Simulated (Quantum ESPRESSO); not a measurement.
# TaS₂: band-structure run (part 1 of 2)

TaS₂ (3 atoms in the cell), computed with Kohn-Sham DFT of a periodic cell, PBE, PseudoDojo 0.4.1 SR PBE standard, no spin polarisation (Quantum ESPRESSO 7.5).

The structure derives from an entry of the Crystallography Open Database.

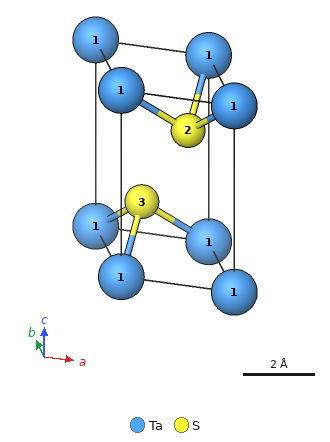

*The input geometry (ball-and-stick view of the cell of the calculation, seen at an oblique angle; atoms are numbered from 1 in the order of the input). An atom can appear more than once, as a periodic image.*

## Input file
```
&CONTROL
  calculation = 'scf'
  prefix = 'pwscf'
  outdir = './tmp'
  pseudo_dir = './pseudo'
  tprnfor = .true.
  tstress = .true.
  disk_io = 'low'
/
&SYSTEM
  ibrav = 0
  celldm(1) = 8
  nat = 3
  ntyp = 2
  ecutwfc = 58
  nbnd = 19
  occupations = 'smearing'
  smearing = 'fd'
  degauss = 0.00367493
/
&ELECTRONS
  conv_thr = 6d-10
  electron_maxstep = 120
  mixing_beta = 0.5
/
ATOMIC_SPECIES
Ta   180.9479 Ta.upf
S     32.0600 S.upf
CELL_PARAMETERS alat
  0.7913228146870   0.0000000000000   0.0000000000000
 -0.3956614073435   0.6853056601184   0.0000000000000
  0.0000000000000   0.0000000000000   1.3842243862884
ATOMIC_POSITIONS crystal
Ta     0.0000000000    0.0000000000    0.0000000000
S      0.6666666667    0.3333333333    0.7500000000
S      0.3333333333    0.6666666667    0.2500000000
K_POINTS automatic
9 9 5 0 0 0
```

## File bands.in
```
&CONTROL
  calculation = 'bands'
  prefix = 'pwscf'
  outdir = './tmp'
  pseudo_dir = './pseudo'
  disk_io = 'low'
  verbosity = 'high'
/
&SYSTEM
  ibrav = 0
  celldm(1) = 8
  nat = 3
  ntyp = 2
  ecutwfc = 58
  nbnd = 19
  occupations = 'smearing'
  smearing = 'fd'
  degauss = 0.00367493
/
&ELECTRONS
  conv_thr = 1d-08
  electron_maxstep = 120
  mixing_beta = 0.5
  diago_full_acc = .true.
  startingwfc = 'random'
/
ATOMIC_SPECIES
Ta   180.9479 Ta.upf
S     32.0600 S.upf
CELL_PARAMETERS alat
  0.7913228146870   0.0000000000000   0.0000000000000
 -0.3956614073435   0.6853056601184   0.0000000000000
  0.0000000000000   0.0000000000000   1.3842243862884
ATOMIC_POSITIONS crystal
Ta     0.0000000000    0.0000000000    0.0000000000
S      0.6666666667    0.3333333333    0.7500000000
S      0.3333333333    0.6666666667    0.2500000000
K_POINTS crystal
60
 0.0000000000  0.0000000000  0.0000000000 1
 0.0625000000  0.0000000000  0.0000000000 1
 0.1250000000  0.0000000000  0.0000000000 1
 0.1875000000  0.0000000000  0.0000000000 1
 0.2500000000  0.0000000000  0.0000000000 1
 0.3125000000  0.0000000000  0.0000000000 1
 0.3750000000  0.0000000000  0.0000000000 1
 0.4375000000  0.0000000000  0.0000000000 1
 0.5000000000  0.0000000000  0.0000000000 1
 0.4583333333  0.0833333333  0.0000000000 1
 0.4166666667  0.1666666667  0.0000000000 1
 0.3750000000  0.2500000000  0.0000000000 1
 0.3333333333  0.3333333333  0.0000000000 1
 0.2962962963  0.2962962963  0.0000000000 1
 0.2592592593  0.2592592593  0.0000000000 1
 0.2222222222  0.2222222222  0.0000000000 1
 0.1851851852  0.1851851852  0.0000000000 1
 0.1481481481  0.1481481481  0.0000000000 1
 0.1111111111  0.1111111111  0.0000000000 1
 0.0740740741  0.0740740741  0.0000000000 1
 0.0370370370  0.0370370370  0.0000000000 1
 0.0000000000  0.0000000000  0.0000000000 1
 0.0000000000  0.0000000000  0.1250000000 1
 0.0000000000  0.0000000000  0.2500000000 1
 0.0000000000  0.0000000000  0.3750000000 1
 0.0000000000  0.0000000000  0.5000000000 1
 0.0625000000  0.0000000000  0.5000000000 1
 0.1250000000  0.0000000000  0.5000000000 1
 0.1875000000  0.0000000000  0.5000000000 1
 0.2500000000  0.0000000000  0.5000000000 1
 0.3125000000  0.0000000000  0.5000000000 1
 0.3750000000  0.0000000000  0.5000000000 1
 0.4375000000  0.0000000000  0.5000000000 1
 0.5000000000  0.0000000000  0.5000000000 1
 0.4666666667  0.0666666667  0.5000000000 1
 0.4333333333  0.1333333333  0.5000000000 1
 0.4000000000  0.2000000000  0.5000000000 1
 0.3666666667  0.2666666667  0.5000000000 1
 0.3333333333  0.3333333333  0.5000000000 1
 0.3030303030  0.3030303030  0.5000000000 1
 0.2727272727  0.2727272727  0.5000000000 1
 0.2424242424  0.2424242424  0.5000000000 1
 0.2121212121  0.2121212121  0.5000000000 1
 0.1818181818  0.1818181818  0.5000000000 1
 0.1515151515  0.1515151515  0.5000000000 1
 0.1212121212  0.1212121212  0.5000000000 1
 0.0909090909  0.0909090909  0.5000000000 1
 0.0606060606  0.0606060606  0.5000000000 1
 0.0303030303  0.0303030303  0.5000000000 1
 0.0000000000  0.0000000000  0.5000000000 1
 0.5000000000  0.0000000000  0.5000000000 1
 0.5000000000  0.0000000000  0.3750000000 1
 0.5000000000  0.0000000000  0.2500000000 1
 0.5000000000  0.0000000000  0.1250000000 1
 0.5000000000  0.0000000000  0.0000000000 1
 0.3333333333  0.3333333333  0.0000000000 1
 0.3333333333  0.3333333333  0.1250000000 1
 0.3333333333  0.3333333333  0.2500000000 1
 0.3333333333  0.3333333333  0.3750000000 1
 0.3333333333  0.3333333333  0.5000000000 1
```

Machine: 1 thread of Arm Neoverse V2, 24 GiB of memory available, shared host.

Launch command:
```bash
OMP_NUM_THREADS=1 pw.x -in pw.in > pw.out
OMP_NUM_THREADS=1 pw.x -in bands.in > bands.out
```

## The program's output
```
This program is part of the open-source Quantum ESPRESSO suite
     for quantum simulation of materials; please cite
         "P. Giannozzi et al., J. Phys.:Condens. Matter 21 395502 (2009);
         "P. Giannozzi et al., J. Phys.:Condens. Matter 29 465901 (2017);
         "P. Giannozzi et al., J. Chem. Phys. 152 154105 (2020);
          URL
     in publications or presentations arising from this work. More details at

     Message from routine setup:
     using ibrav=0 with symmetry is DISCOURAGED, use correct ibrav instead

     G-vector sticks info
     --------------------
     sticks:   dense  smooth     PW     G-vecs:    dense   smooth      PW
     Sum         649     649    199                22937    22937    3755

     Using Slab Decomposition

     bravais-lattice index     =            0
     lattice parameter (alat)  =       8.0000  a.u.
     unit-cell volume          =     384.3390 (a.u.)^3
     number of atoms/cell      =            3
     number of atomic types    =            2
     number of electrons       =        25.00
     number of Kohn-Sham states=           19
     kinetic-energy cutoff     =      58.0000  Ry
     charge density cutoff     =     232.0000  Ry
     scf convergence threshold =      6.0E-10
     mixing beta               =       0.5000
     number of iterations used =            8  plain     mixing
     Exchange-correlation= PBE
                           (   1   4   3   4   0   0   0)

     celldm(1)=   8.000000  celldm(2)=   0.000000  celldm(3)=   0.000000
     celldm(4)=   0.000000  celldm(5)=   0.000000  celldm(6)=   0.000000

     crystal axes: (cart. coord. in units of alat)
               a(1) = (   0.791323   0.000000   0.000000 )
               a(2) = (  -0.395661   0.685306   0.000000 )
               a(3) = (   0.000000   0.000000   1.384224 )

     reciprocal axes: (cart. coord. in units 2 pi/alat)
               b(1) = (  1.263707  0.729601 -0.000000 )
               b(2) = (  0.000000  1.459203  0.000000 )
               b(3) = (  0.000000 -0.000000  0.722426 )

     PseudoPot. # 1 for Ta read from file:
     Ta.upf
     Pseudo is Norm-conserving + core correction, Zval = 13.0
     Generated using ONCVPSP code by D. R. Hamann
     Using radial grid of 1450 points,  8 beta functions with:
                l(1) =   0
                l(2) =   0
                l(3) =   1
                l(4) =   1
                l(5) =   2
                l(6) =   2
                l(7) =   3
                l(8) =   3

     PseudoPot. # 2 for S  read from file:
     S.upf
     Pseudo is Norm-conserving + core correction, Zval =  6.0
     Generated using ONCVPSP code by D. R. Hamann
     Using radial grid of 1146 points,  6 beta functions with:
                l(1) =   0
                l(2) =   0
                l(3) =   1
                l(4) =   1
                l(5) =   2
                l(6) =   2

     atomic species   valence    mass     pseudopotential
     Ta               13.00   180.94790     Ta( 1.00)
     S                 6.00    32.06000     S ( 1.00)

     12 Sym. Ops., with inversion, found

   Cartesian axes

     site n.     atom                  positions (alat units)
         1        Ta     tau(   1) = (   0.0000000   0.0000000   0.0000000  )
         2        S      tau(   2) = (   0.3956614   0.2284352   1.0381683  )
         3        S      tau(   3) = (  -0.0000000   0.4568704   0.3460561  )

     number of k points=    50  Fermi-Dirac smearing, width (Ry)=  0.0037
                       cart. coord. in units 2pi/alat
        k(    1) = (   0.0000000   0.0000000   0.0000000), wk =   0.0049383
        k(    2) = (   0.0000000   0.0000000   0.1444852), wk =   0.0098765
        k(    3) = (   0.0000000   0.0000000   0.2889705), wk =   0.0098765
        k(    4) = (   0.0000000   0.1621337   0.0000000), wk =   0.0296296
        k(    5) = (   0.0000000   0.1621337   0.1444852), wk =   0.0296296
        k(    6) = (   0.0000000   0.1621337   0.2889705), wk =   0.0296296
        k(    7) = (   0.0000000   0.3242673   0.0000000), wk =   0.0296296
        k(    8) = (   0.0000000   0.3242673   0.1444852), wk =   0.0296296
        k(    9) = (   0.0000000   0.3242673   0.2889705), wk =   0.0296296
        k(   10) = (   0.0000000   0.4864010   0.0000000), wk =   0.0296296
        k(   11) = (   0.0000000   0.4864010   0.1444852), wk =   0.0296296
        k(   12) = (   0.0000000   0.4864010   0.2889705), wk =   0.0296296
        k(   13) = (   0.0000000   0.6485346   0.0000000), wk =   0.0296296
        k(   14) = (   0.0000000   0.6485346   0.1444852), wk =   0.0296296
        k(   15) = (   0.0000000   0.6485346   0.2889705), wk =   0.0296296
        k(   16) = (   0.1404119   0.2432005   0.0000000), wk =   0.0296296
        k(   17) = (   0.1404119   0.2432005   0.1444852), wk =   0.0592593
        k(   18) = (   0.1404119   0.2432005   0.2889705), wk =   0.0592593
        k(   19) = (   0.1404119   0.4053341   0.0000000), wk =   0.0592593
        k(   20) = (   0.1404119   0.4053341   0.1444852), wk =   0.0592593
        k(   21) = (   0.1404119   0.4053341   0.2889705), wk =   0.0592593
        k(   22) = (   0.1404119   0.5674678   0.0000000), wk =   0.0592593
        k(   23) = (   0.1404119   0.5674678   0.1444852), wk =   0.0592593
        k(   24) = (   0.1404119   0.5674678   0.2889705), wk =   0.0592593
        k(   25) = (   0.1404119   0.7296014   0.0000000), wk =   0.0296296
        k(   26) = (   0.1404119   0.7296014   0.1444852), wk =   0.0592593
        k(   27) = (   0.1404119   0.7296014   0.2889705), wk =   0.0592593
        k(   28) = (   0.2808237   0.4864010   0.0000000), wk =   0.0296296
        k(   29) = (   0.2808237   0.4864010   0.1444852), wk =   0.0592593
        k(   30) = (   0.2808237   0.4864010   0.2889705), wk =   0.0592593
        k(   31) = (   0.2808237   0.6485346   0.0000000), wk =   0.0592593
        k(   32) = (   0.2808237   0.6485346   0.1444852), wk =   0.0592593
        k(   33) = (   0.2808237   0.6485346   0.2889705), wk =   0.0592593
        k(   34) = (   0.4212356   0.7296014   0.0000000), wk =   0.0098765
        k(   35) = (   0.4212356   0.7296014   0.1444852), wk =   0.0197531
        k(   36) = (   0.4212356   0.7296014   0.2889705), wk =   0.0197531
        k(   37) = (   0.0000000   0.1621337  -0.1444852), wk =   0.0296296
        k(   38) = (   0.0000000   0.1621337  -0.2889705), wk =   0.0296296
        k(   39) = (   0.0000000   0.3242673  -0.1444852), wk =   0.0296296
        k(   40) = (   0.0000000   0.3242673  -0.2889705), wk =   0.0296296
        k(   41) = (   0.0000000   0.4864010  -0.1444852), wk =   0.0296296
        k(   42) = (   0.0000000   0.4864010  -0.2889705), wk =   0.0296296
        k(   43) = (   0.0000000   0.6485346  -0.1444852), wk =   0.0296296
        k(   44) = (   0.0000000   0.6485346  -0.2889705), wk =   0.0296296
        k(   45) = (  -0.1404119   0.4053341  -0.1444852), wk =   0.0592593
        k(   46) = (  -0.1404119   0.4053341  -0.2889705), wk =   0.0592593
        k(   47) = (  -0.1404119   0.5674678  -0.1444852), wk =   0.0592593
        k(   48) = (  -0.1404119   0.5674678  -0.2889705), wk =   0.0592593
        k(   49) = (  -0.2808237   0.6485346  -0.1444852), wk =   0.0592593
        k(   50) = (  -0.2808237   0.6485346  -0.2889705), wk =   0.0592593

     Dense  grid:    22937 G-vectors     FFT dimensions: (  32,  32,  54)

     Initial potential from superposition of free atoms

     starting charge      24.9990, renormalised to      25.0000
     Starting wfcs are   18 randomized atomic wfcs +    1 random wfcs

     Self-consistent Calculation

     iteration #  1     ecut=    58.00 Ry     beta= 0.50
     Davidson diagonalization with overlap
     ethr =  1.00E-02,  avg # of iterations =  5.1

     Threshold (ethr) on eigenvalues was too large:
     Diagonalizing with lowered threshold

     Davidson diagonalization with overlap
     ethr =  5.00E-04,  avg # of iterations =  2.1

     total energy              =    -174.54320261 Ry
     estimated scf accuracy    <       0.13267584 Ry

     iteration #  2     ecut=    58.00 Ry     beta= 0.50
     Davidson diagonalization with overlap
     ethr =  5.31E-04,  avg # of iterations =  2.0

     total energy              =    -174.55656362 Ry
     estimated scf accuracy    <       0.05578581 Ry

     iteration #  3     ecut=    58.00 Ry     beta= 0.50
     Davidson diagonalization with overlap
     ethr =  2.23E-04,  avg # of iterations =  2.4

     total energy              =    -174.57041162 Ry
     estimated scf accuracy    <       0.02296675 Ry

     iteration #  4     ecut=    58.00 Ry     beta= 0.50
     Davidson diagonalization with overlap
     ethr =  9.19E-05,  avg # of iterations =  1.5

     total energy              =    -174.57336892 Ry
     estimated scf accuracy    <       0.00067525 Ry

     iteration #  5     ecut=    58.00 Ry     beta= 0.50
     Davidson diagonalization with overlap
     ethr =  2.70E-06,  avg # of iterations =  5.8

     total energy              =    -174.57343707 Ry
     estimated scf accuracy    <       0.00012040 Ry

     iteration #  6     ecut=    58.00 Ry     beta= 0.50
     Davidson diagonalization with overlap
     ethr =  4.82E-07,  avg # of iterations =  1.9

     total energy              =    -174.57345981 Ry
     estimated scf accuracy    <       0.00000131 Ry

     iteration #  7     ecut=    58.00 Ry     beta= 0.50
     Davidson diagonalization with overlap
     ethr =  5.24E-09,  avg # of iterations =  3.8

     total energy              =    -174.57346049 Ry
     estimated scf accuracy    <       0.00000010 Ry

     iteration #  8     ecut=    58.00 Ry     beta= 0.50
     Davidson diagonalization with overlap
     ethr =  3.95E-10,  avg # of iterations =  2.7

     total energy              =    -174.57346053 Ry
     estimated scf accuracy    <          6.4E-09 Ry

     iteration #  9     ecut=    58.00 Ry     beta= 0.50
     Davidson diagonalization with overlap
     ethr =  2.58E-11,  avg # of iterations =  2.9

     total energy              =    -174.57346053 Ry
     estimated scf accuracy    <          1.6E-09 Ry

     iteration # 10     ecut=    58.00 Ry     beta= 0.50
     Davidson diagonalization with overlap
     ethr =  6.55E-12,  avg # of iterations =  2.0

     End of self-consistent calculation

          k = 0.0000 0.0000 0.0000 (  2901 PWs)   bands (ev):

   -58.1316 -24.6076 -24.5716 -24.5716  -4.5103  -2.4309   3.6667   6.3809
     6.3809   9.2954   9.8385   9.8385  10.6875  10.6875  10.9399  14.7381
    14.7381  15.8245  16.2155

          k = 0.0000 0.0000 0.1445 (  2889 PWs)   bands (ev):

   -58.1316 -24.6076 -24.5716 -24.5716  -4.4324  -2.5917   4.0079   6.3906
     6.3906   8.4709   9.7902   9.7902  10.6776  10.6776  11.4314  14.8759
    14.8759  15.8329  16.7283

          k = 0.0000 0.0000 0.2890 (  2865 PWs)   bands (ev):

   -58.1316 -24.6077 -24.5716 -24.5716  -4.2774  -2.8711   4.7360   6.4067
     6.4067   7.3142   9.7147   9.7147  10.6613  10.6613  11.8461  15.1122
    15.1122  16.0322  17.5748

          k = 0.0000 0.1621 0.0000 (  2877 PWs)   bands (ev):

   -58.1301 -24.6080 -24.6005 -24.5798  -4.3183  -2.4412   3.8960   6.0869
     6.4812   8.5766   9.1880   9.4065  10.6868  11.3780  11.4030  14.3726
    14.7175  16.7891  16.9963

          k = 0.0000 0.1621 0.1445 (  2888 PWs)   bands (ev):

   -58.1301 -24.6080 -24.6005 -24.5798  -4.2429  -2.5840   4.1909   6.0678
     6.4726   8.4327   8.8275   9.2125  10.7405  11.3782  11.8689  14.5218
    14.6437  16.6421  17.5270
```
